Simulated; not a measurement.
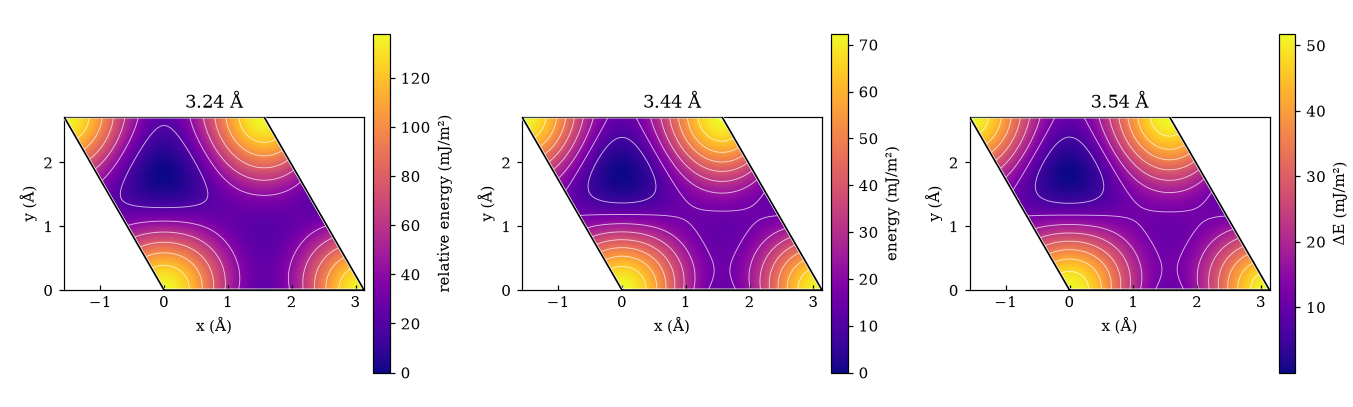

Three maps of one series, each from its own lowest grid point and on its own colour scale; the layer distance changes from map to map. A bilayer of two MoS₂ sheets (1T type) (6 atoms in the cell). 
- The upper layer of a bilayer is slid over the lower one; relaxed at each slide: nothing; the origin of the map has S4 above S3.
- Places are given modulo a cell vector. The map is drawn in real space over the plane of the slide.
- The scan uses a 6 × 6 grid.
- Energies: mJ/m², counted from the lowest grid point.
- At a held distance the lowest stacking need not be the one that binds best once the distance relaxes.
- All numbers below come from an electronic-structure code, DFT PBE+D3(BJ), scalar-relativistic, plane waves, PAW. Settings: cutoff 420 eV, k-mesh 12×12×1, gaussian smearing 0.1 eV, no spin polarisation.

Drawn: a smooth colour map with a few white contour lines, the outline of one cell of the plane. Between grid points the surface is interpolated.

The span runs from the lowest to the highest grid point.

| layer distance | lowest grid point | span (mJ/m²) |
| --- | --- | --- |
| 3.24 Å | S above Mo of a deeper plane, the Mo behind them above S | 138 |
| 3.44 Å | S above Mo of a deeper plane, the Mo behind them above S | 72 |
| 3.54 Å | S above Mo of a deeper plane, the Mo behind them above S | 52 |

One more map of the series was computed, for the layer distance 3.84 Å. What do you expect for it?

A straight line of ln(span) against the layer distance through the 3 maps has the slope −3.3 per Å (a decay length of 0.31 Å) and gives 19.5 mJ/m² at 3.84 Å. The computed span is 18 mJ/m², below the fit by 8 %. The lowest grid point is S above Mo of a deeper plane, the Mo behind them above S, as for 3.24 Å, 3.44 Å and 3.54 Å.

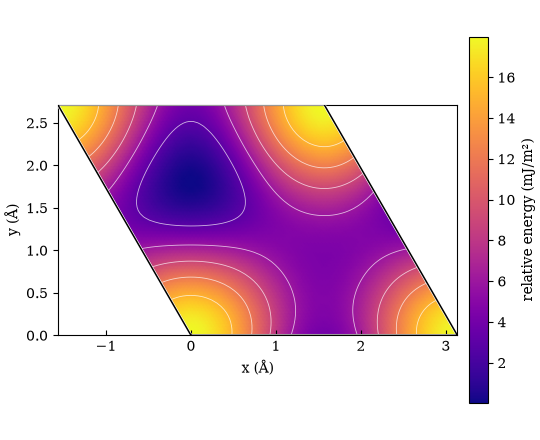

The map for 3.84 Å.

PAW datasets: the set soft_1.

Timing: 4 timed runs behind this (inputs of 6 atoms) took 84 s to 8 min of wall time each, on 1 to 2 threads of various Arm Neoverse and Intel Xeon processors. Launch command of the longest: `dft run input.yaml --threads 1 --pin off --max-ram 3072MiB --backend cpu --events-out ev --progress --plain --runs-dir out`. The hosts were shared, and the program was a development build.
